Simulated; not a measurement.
# What a change does: single-point calculation on C

System: C (R3m, 8 atoms in the cell).
Method of run A: DFT PBE, scalar-relativistic, plane waves, PAW, no spin polarisation.

The structure derives from an entry of the Crystallography Open Database. Text and figures count atoms from 1; the logs count them from 0 in places.

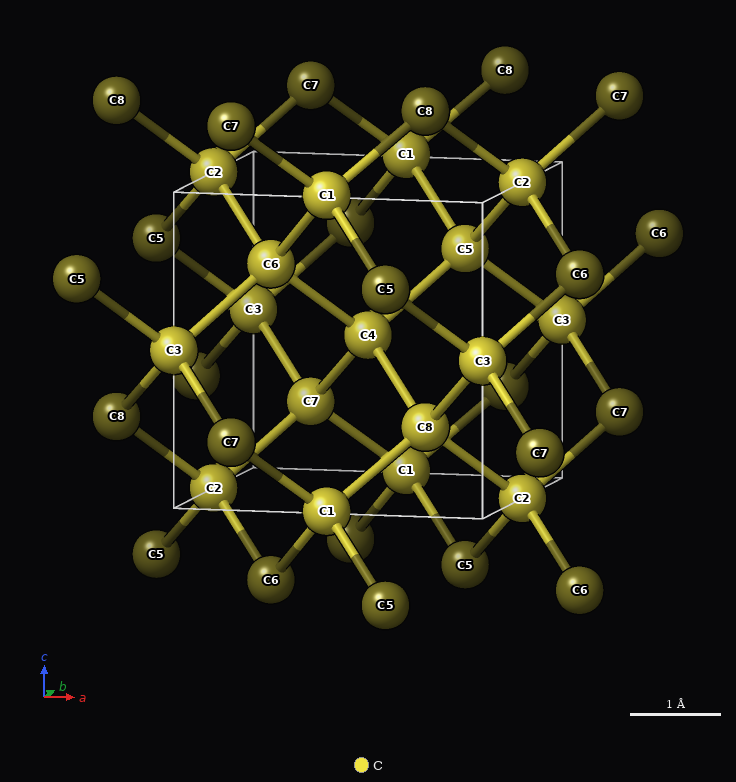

**Figure 1.** The structure (ball-and-stick view of the cell of the calculation, seen slightly off an axis; neighbours outside the cell are drawn fainter; atoms are numbered from 1 in the order of the input). Near neighbours in the crystal (not all of them lie inside the picture): C has 4 C at 1.53 to 1.59 Å.

**Input file, run A**
```yaml
crystal:
  lattice:
    - [3.5714750638, 0.0, 0.0]
    - [0.0, -3.5714750638, 0.0]
    - [0.0, 0.0, -3.5714750638]
  atoms:
    - { symbol: C, position: [0.4935337612, 0.0064662388, 0.0064662388] }
    - { symbol: C, position: [0.0, 0.5, 0.0] }
    - { symbol: C, position: [0.0, 0.0, 0.5] }
    - { symbol: C, position: [0.5, 0.5, 0.5] }
    - { symbol: C, position: [0.75, 0.75, 0.75] }
    - { symbol: C, position: [0.25, 0.25, 0.75] }
    - { symbol: C, position: [0.25, 0.75, 0.25] }
    - { symbol: C, position: [0.75, 0.25, 0.25] }
basis:
  ecutwfc: 420
kpoints:
  mp_grid: { grid: [6, 6, 6] }
hamiltonian:
  xc: pbe
scf:
  occupations: { method: gaussian, width: 0.05 }
output:
  forces: true
  stress: true
  eigenvalues: true
```

Launched with:
```bash
dft run input.yaml --threads 1 --pin off --max-ram 2560MiB --backend cpu --events-out ev --progress --plain --runs-dir out
```

Hardware: 1 thread of Arm Neoverse V2, 112 GiB of memory available, shared host.

**Output, shortened to warnings, some set-up lines, iterations and results (run A)**
```
Basis set: ecut = 420 eV, 895 PW (Γ), exchange–correlation on 48×48×48 points (8 copies of the dense FFT grid, shifted against one another)
Symmetry: 6 space group operations
k-points: 32 of 216 (time reversal used)
Initial density: superposition of atomic densities (neutral atoms: chi_scale 0, normalization atom), corrected by the library's trained network
[...]
SCF iter   1: F=—  HF=-2006.428095 eV  |F-HF|=—  |Δ(HF+E_count)|=         —  Δρ=1.89e-3  dr2=5.27e-4  ethr=1.77e-3  ⟨swp⟩=5.4  Hψ=3702  notcnv=0  defer=1
SCF iter   2: F=—  HF=-2006.428270 eV  |F-HF|=—  |Δ(HF+E_count)|=   1.75e-4  Δρ=1.02e-3  dr2=1.53e-4  ethr=1.65e-6  ⟨swp⟩=2.3  Hψ=1522  notcnv=0  defer=12
SCF iter   3: F=—  HF=-2006.428476 eV  |F-HF|=—  |Δ(HF+E_count)|=   2.06e-4  Δρ=6.45e-5  dr2=4.62e-7  ethr=4.78e-7  ⟨swp⟩=2.0  Hψ=1119  notcnv=0  defer=4
SCF iter   4: F=—  HF=-2006.428716 eV  |F-HF|=—  |Δ(HF+E_count)|=   2.40e-4  Δρ=2.17e-5  dr2=5.16e-8  ethr=3.13e-10  ⟨swp⟩=6.6  Hψ=3469  notcnv=0
SCF iter   5: F=-2006.428716 eV  HF=-2006.428716 eV  |F-HF|=6.25e-9  |Δ(HF+E_count)|=   8.62e-8  Δρ=5.24e-6  dr2=1.00e-8  ethr=1.61e-10  ⟨swp⟩=2.0  Hψ=1171  notcnv=0
SCF iter   6: F=-2006.428716 eV  HF=-2006.428716 eV  |F-HF|=1.48e-10  |Δ(HF+E_count)|=   1.87e-9  Δρ=8.07e-7  dr2=1.14e-10  ethr=3.12e-11  ⟨swp⟩=1.2  Hψ=2053  notcnv=0
SCF 1 converged in 6 iterations: F = -2006.428716 eV  dr2 = 1.14e-10
SCF converged after 6 iterations
Free energy (F): -2006.428716 eV
Harris-Foulkes:  -2006.428716 eV  (|F-HF|=1.48e-10)
Internal energy: -2006.428716 eV  (E = F + TS)
E sigma→0 (E₀):  -2006.428716 eV
Fermi energy:    15.405676 eV
--- Per-component energies (eV) ---
  E_band       = 137.294219
  E_kinetic    = 737.088898
  E_local      = -490.958103  (includes V_loc(G=0)·N_el)
  E_nonlocal   = 213.097655
  E_hartree    = 107.357388
  E_xc         = -389.445762
  E_vxc        = -483.460223  (∫ρ·V_xc dr)
  E_paw        = -793.682068  (= ΣΔE_a)
  E_vpaw       = -53.188719  (= ΣTr[D̂ρ^β])
  E_aug_tail   = 0.000072  (compensation charges beyond the density's cutoff)
  E_ewald      = -1389.886796
  E_smearing   = -0.000000  (= −TS)
  E_closure    = 0.000000  (closes the sum)
  Σ components = -2006.428716   (vs F -2006.428716, Δ=0.00e0)
--- Forces (eV/Å), atoms counted from 1 ---
  atom   1  C      0.96520306     0.96520306     0.96520306
  atom   2  C     -0.15157928    -0.15157928     0.13376549
  atom   3  C     -0.15157928     0.13376549    -0.15157928
  atom   4  C      0.13376549    -0.15157928    -0.15157928
  atom   5  C     -0.29331457    -0.29331457    -0.29331457
  atom   6  C     -0.21291375    -0.21291375    -0.07666678
  atom   7  C     -0.21291375    -0.07666678    -0.21291375
  atom   8  C     -0.07666678    -0.21291375    -0.21291375
  max |Σ_I F_I| component: 1.14e-6 eV/Å
--- Stress (GPa, compression-positive) ---
        0.199370      -0.130082      -0.130082
       -0.130082       0.199370      -0.130082
       -0.130082      -0.130082       0.199370
  P = ⅓ Tr σ = 0.1994 GPa (1.994 kbar)
```

For run B the input was changed thus:
```diff
-  mp_grid: { grid: [6, 6, 6] }
+  mp_grid: { grid: [6, 6, 6], shift: [0.5, 0.5, 0.5] }
```

What does this change do to the results?

The free energy of run B is 0.07 meV per atom lower, which measures how much it depends on this numerical setting. The gap on the mesh goes from 3.96 to 4.75 eV. The number of SCF iterations is the same. The irreducible k-points go from 32 to 28.

**Output, shortened to warnings, some set-up lines, iterations and results (run B)**
```
Basis set: ecut = 420 eV, 895 PW (Γ), exchange–correlation on 48×48×48 points (8 copies of the dense FFT grid, shifted against one another)
Symmetry: 6 space group operations
k-points: 28 of 216 (time reversal used)
Initial density: superposition of atomic densities (neutral atoms: chi_scale 0, normalization atom), corrected by the library's trained network
[...]
SCF iter   1: F=—  HF=-2006.428683 eV  |F-HF|=—  |Δ(HF+E_count)|=         —  Δρ=1.89e-3  dr2=5.28e-4  ethr=1.77e-3  ⟨swp⟩=5.6  Hψ=3231  notcnv=0  defer=3
SCF iter   2: F=—  HF=-2006.428847 eV  |F-HF|=—  |Δ(HF+E_count)|=   1.64e-4  Δρ=1.01e-3  dr2=1.51e-4  ethr=1.65e-6  ⟨swp⟩=2.3  Hψ=1344  notcnv=0  defer=8
SCF iter   3: F=—  HF=-2006.429054 eV  |F-HF|=—  |Δ(HF+E_count)|=   2.07e-4  Δρ=6.73e-5  dr2=5.76e-7  ethr=4.72e-7  ⟨swp⟩=2.0  Hψ=976  notcnv=0
SCF iter   4: F=—  HF=-2006.429297 eV  |F-HF|=—  |Δ(HF+E_count)|=   2.43e-4  Δρ=2.92e-5  dr2=8.13e-8  ethr=3.13e-10  ⟨swp⟩=6.7  Hψ=3064  notcnv=0
SCF iter   5: F=-2006.429297 eV  HF=-2006.429297 eV  |F-HF|=2.26e-10  |Δ(HF+E_count)|=   1.53e-7  Δρ=4.44e-6  dr2=3.27e-9  ethr=2.54e-10  ⟨swp⟩=2.1  Hψ=1000  notcnv=0
SCF iter   6: F=-2006.429297 eV  HF=-2006.429297 eV  |F-HF|=1.14e-10  |Δ(HF+E_count)|=  5.23e-10  Δρ=1.16e-6  dr2=1.93e-10  ethr=1.02e-11  ⟨swp⟩=1.9  Hψ=1822  notcnv=0
SCF 1 converged in 6 iterations: F = -2006.429297 eV  dr2 = 1.93e-10
SCF converged after 6 iterations
Free energy (F): -2006.429297 eV
Harris-Foulkes:  -2006.429297 eV  (|F-HF|=1.14e-10)
Internal energy: -2006.429297 eV  (E = F + TS)
E sigma→0 (E₀):  -2006.429297 eV
Fermi energy:    15.442541 eV
--- Per-component energies (eV) ---
  E_band       = 137.292619
  E_kinetic    = 737.084365
  E_local      = -490.956073  (includes V_loc(G=0)·N_el)
  E_nonlocal   = 213.100536
  E_hartree    = 107.356186
  E_xc         = -389.444970
  E_vxc        = -483.459196  (∫ρ·V_xc dr)
  E_paw        = -793.682617  (= ΣΔE_a)
  E_vpaw       = -53.189289  (= ΣTr[D̂ρ^β])
  E_aug_tail   = 0.000072  (compensation charges beyond the density's cutoff)
  E_ewald      = -1389.886796
  E_smearing   = -0.000000  (= −TS)
  E_closure    = 0.000000  (closes the sum)
  Σ components = -2006.429297   (vs F -2006.429297, Δ=0.00e0)
--- Forces (eV/Å), atoms counted from 1 ---
  atom   1  C      0.96506308     0.96506308     0.96506308
  atom   2  C     -0.15168870    -0.15168870     0.13370553
  atom   3  C     -0.15168870     0.13370553    -0.15168870
  atom   4  C      0.13370553    -0.15168870    -0.15168870
  atom   5  C     -0.29312484    -0.29312484    -0.29312484
  atom   6  C     -0.21280387    -0.21280387    -0.07665514
  atom   7  C     -0.21280387    -0.07665514    -0.21280387
  atom   8  C     -0.07665514    -0.21280387    -0.21280387
  max |Σ_I F_I| component: 3.49e-6 eV/Å
--- Stress (GPa, compression-positive) ---
        0.201694      -0.129630      -0.129630
       -0.129630       0.201694      -0.129630
       -0.129630      -0.129630       0.201694
  P = ⅓ Tr σ = 0.2017 GPa (2.017 kbar)
```

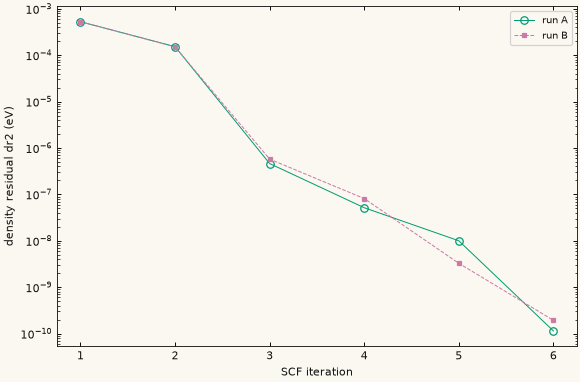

**Figure 2.** Convergence of the two runs: density residual dr2 against the SCF iteration. Run A takes 6 iterations in all, and run B takes 6.

**The two runs side by side**

```tsv
quantity	run A	run B
outcome	converged	converged
free energy per atom (eV)	−250.8036	−250.8037
gap on the mesh (eV)	3.96	4.75
pressure (GPa)	0.20	0.20
largest force (eV/Å)	1.672	1.672
SCF iterations	6	6
irreducible k-points	32	28
plane waves at Γ	895	895
wall time (shared host)	2.9 s	2.8 s
```
